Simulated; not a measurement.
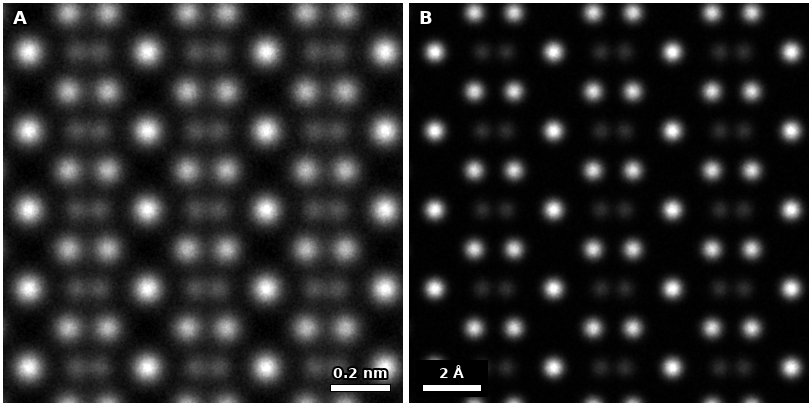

Two simulated images of the same area of TiO (P-62m, No. 189) along [100], with a probe of 0.51 Å. One is incoherent Z contrast (Z^1.6 per atom), the other the projected potential of neutral atoms blurred by the probe (iDPC-like, thin sample). Brightness is counted from the darkest point of the image. Shot noise was added. Structure: the geometry relaxed at fixed volume with the program, DFT PBE, scalar-relativistic, plane waves, PAW.

Question: Which panel is which, and how can one tell?

Answer: B is the Z-contrast image and A the potential image. The columns of 1 O per repeat reach about 16 % of the brightest peak (1 Ti + 1 O) in B but about 30 % in A, mainly since the potential grows much more slowly with atomic number.

Run time: the PBE fixed-volume relaxation behind this (6 atoms in its input) needed 95 s of wall time on one thread (processor not recorded). The program was a development build.
